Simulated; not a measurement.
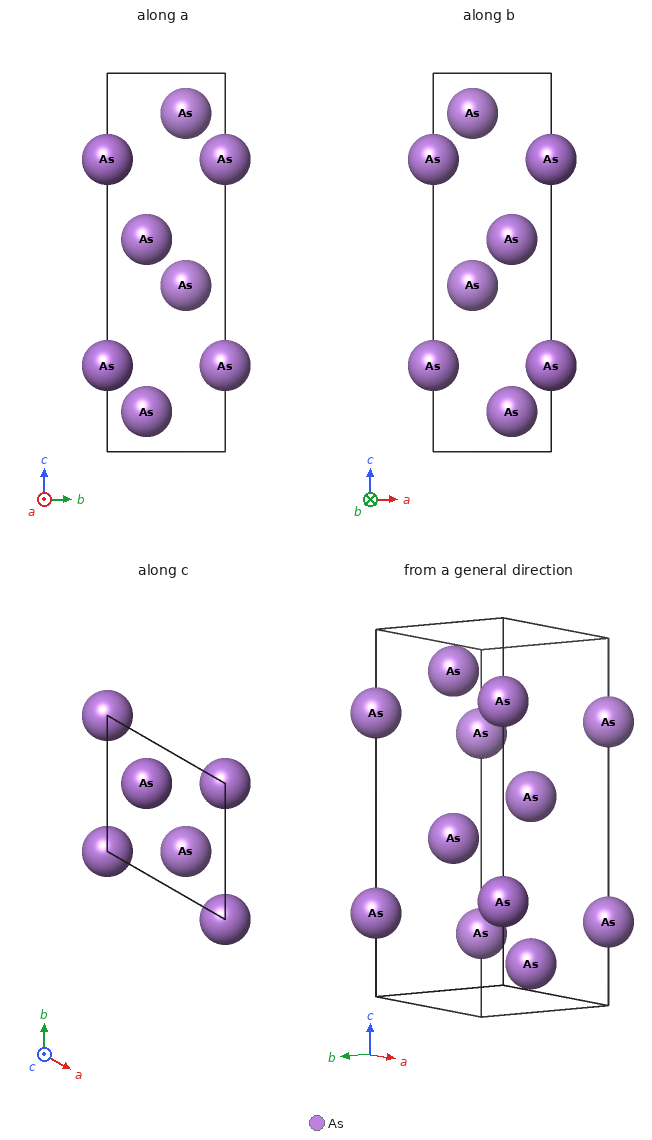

A spheres-only picture of a crystal structure, seen along the a axis, along the b axis, along the c axis and from a general direction. The edges of the conventional unit cell are marked.

Q: What is the cell content?

A: 6 (arsenic), counting shared atoms by their share.

Q: Which of the Bravais lattices applies?

A: Rhombohedral (trigonal R) lattice; the crystal system is trigonal.

Q: What space-group symmetry does the structure have?

A: R-3m (No. 166), with As on 6c.

Q: Identify the structure type.

A: Α-arsenic (A7) type.

The starting point was a measured structure from the Crystallography Open Database. Earlier steps of the study may have refined or changed the cell and positions. It was set up as input for a calculation with the program.

Run time: the PBEsol relaxation behind this (2 atoms in its input) lasted 0.02 s of wall time on one thread (processor not recorded). The program was a development build.
